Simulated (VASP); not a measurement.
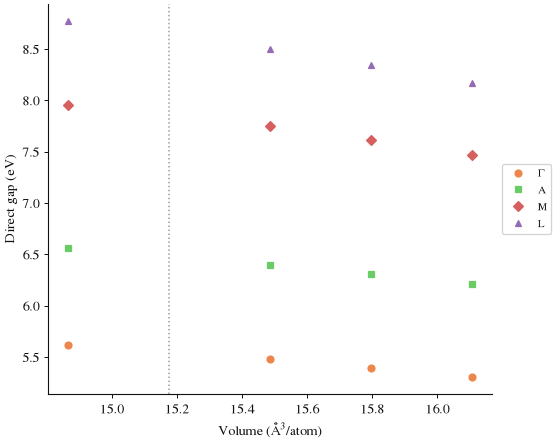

Direct gap at each named k point. One run is left out (dotted line).

System: SiO₂, space group P6_322, 12 atoms in the cell. The cell is scaled at fixed shape and fractional positions. At 15.49 Å³/atom, a = 5.011 Å, c = 8.545 Å (hexagonal axes). VASP 6.6.1; LDA, VASP PAW LDA potentials, release 64 (Si, O), no spin polarisation, no spin-orbit coupling, 6×6×4 k mesh, 520 eV cutoff.

| volume | Γ (eV) | A (eV) | M (eV) | L (eV) | pressure (GPa) |
| --- | --- | --- | --- | --- | --- |
| 14.87 Å³/atom | 5.61 | 6.56 | 7.95 | 8.77 | 7.5 |
| 15.49 Å³/atom | 5.48 | 6.40 | 7.75 | 8.50 | 0.3 |
| 15.80 Å³/atom | 5.40 | 6.31 | 7.61 | 8.34 | −2.8 |
| 16.11 Å³/atom | 5.31 | 6.21 | 7.46 | 8.16 | −5.7 |

> Estimate the values at 15.18 Å³/atom.

Fits through the other points against the logarithm of the volume give 5.54 eV at Γ (a straight line), 6.47 eV at A (a straight line), 7.86 eV at M (a parabola) and 8.64 eV at L (a parabola). The run itself gives 5.55, 6.48, 7.86 and 8.64 eV, within 0.01 eV of the estimates.

> What are the deformation potentials dE/d ln V?

Straight lines against ln V have slopes of −3.8 eV at Γ, −4.3 eV at A, −6.1 eV at M and −7.5 eV at L.

The smallest gap over all k points computed is 5.54, 5.48, 5.41, 5.33 and 5.25 eV in turn; it lies up to 0.07 eV under the lowest value plotted. LDA, GGA and most meta-GGA functionals understate gaps. The usual form of SiO2 is α-quartz.

Timing: 5 timed runs behind this (LDA equation of state; inputs of 12 atoms) needed 30 to 32 s of wall time each (median 30 s), on 4 MPI ranks of Intel Xeon Platinum 8488C (Sapphire Rapids). Launch command: `mpirun -np 4 vasp_std > vasp.out`. The hosts were shared with other jobs, which can slow a run.
